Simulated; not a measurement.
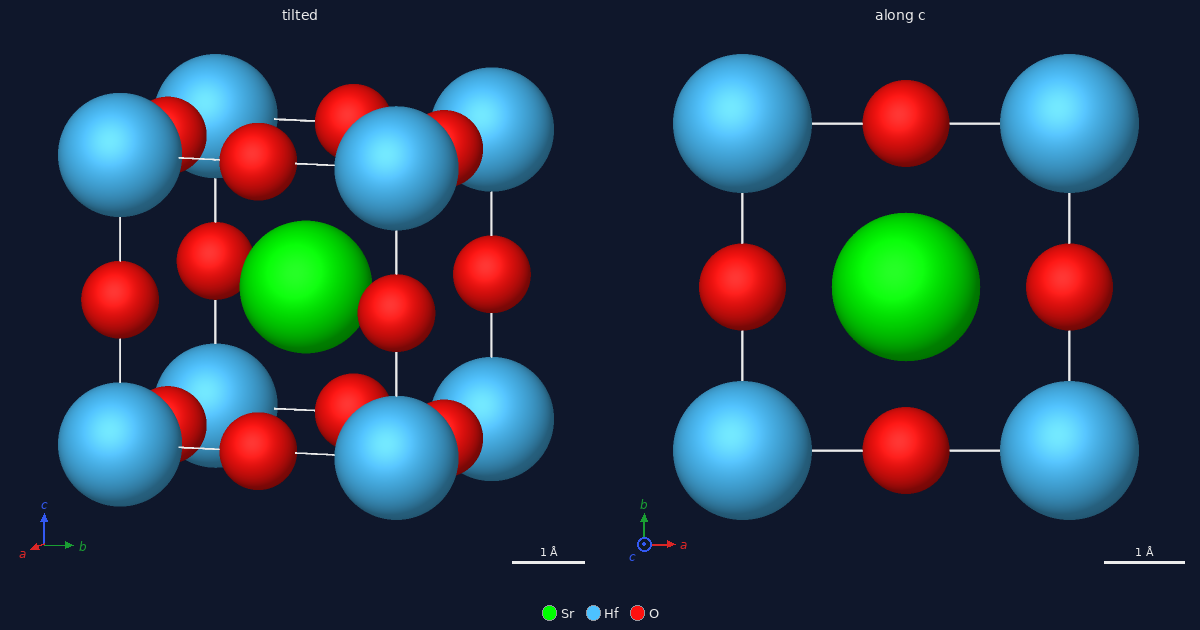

Figure: spheres-only view slightly off an axis and along the c axis. One conventional unit cell is outlined, and atoms on its boundary appear in each equivalent place.

SrHfO3, cubic perovskite, space group Pm-3m (No. 221), a = 4.118 Å, b = 4.118 Å, c = 4.118 Å, α = 90.00°, β = 90.00°, γ = 90.00°. Its origin is a structure listed in the Materials Project. Earlier steps of the study may have refined or changed the cell and positions. A calculation with the program used it as input.

This one geometry was computed with an electronic-structure code (DFT, plane waves, PAW) at six levels of theory: dielectric-dependent PBE0 (fraction 1/eps_inf of PBE), HSE06, LC-wPBE, PBE0, PBE and PBE with spin-orbit coupling. It was relaxed beforehand with r2SCAN.

Which level gives the highest pressure at this volume, and what does that say about its equilibrium volume?

Answer. Highest: PBE (3.9 GPa) and PBE with spin-orbit coupling (3.7 GPa), which points to the largest equilibrium volume. Lowest, with the smallest volume: HSE06 (0.2 GPa), LC-wPBE (-0.3 GPa) and PBE0 (0.2 GPa). Levels within 0.5 GPa of each other can't be told apart.

How does the band gap change with the level of theory?

Answer. PBE with spin-orbit coupling: a gap of 3.73 eV, indirect; PBE: a gap of 3.82 eV, indirect; HSE06: a gap of 5.36 eV, indirect; dielectric-dependent PBE0 (fraction 1/eps_inf of PBE): a gap of 5.90 eV, indirect; PBE0: a gap of 6.11 eV, indirect; LC-wPBE: a gap of 10.90 eV, indirect.

Collect the results in a table.

Answer.
| level | cutoff (eV) | k-mesh of the run's cell | gap (eV) | pressure (GPa) |
| --- | --- | --- | --- | --- |
| dielectric-dependent PBE0 (fraction 1/eps_inf of PBE) | 420 | 4×4×4 | 5.90 | 0.5 |
| HSE06 | 420 | 4×4×4 | 5.36 | 0.2 |
| LC-wPBE | 420 | 4×4×4 | 10.90 | -0.3 |
| PBE0 | 420 | 4×4×4 | 6.11 | 0.2 |
| PBE | 420 | 6×6×6 | 3.82 | 3.9 |
| PBE with spin-orbit coupling | 420 | 6×6×6 | 3.73 | 3.7 |

Gaps are taken on the k-mesh, the band path or extra points of each run.

Time and hardware: 6 timed runs behind this (inputs of 5 atoms) took 2.3 to 94 s of wall time each (median 53 s), on 2 threads of AMD EPYC 7R13 (Zen 3), plus one NVIDIA H100 GPU for 5 of the runs. Of these: PBE band structure, 2.3 s on 2 threads; PBE0 single point, 51 s on one NVIDIA H100 GPU, with 2 threads; HSE06 single point, 55 s on one NVIDIA H100 GPU, with 2 threads; LC-wPBE single point, 94 s on one NVIDIA H100 GPU, with 2 threads. Each time covers all that its run computed. The hosts were shared with other jobs. The program was a development build.
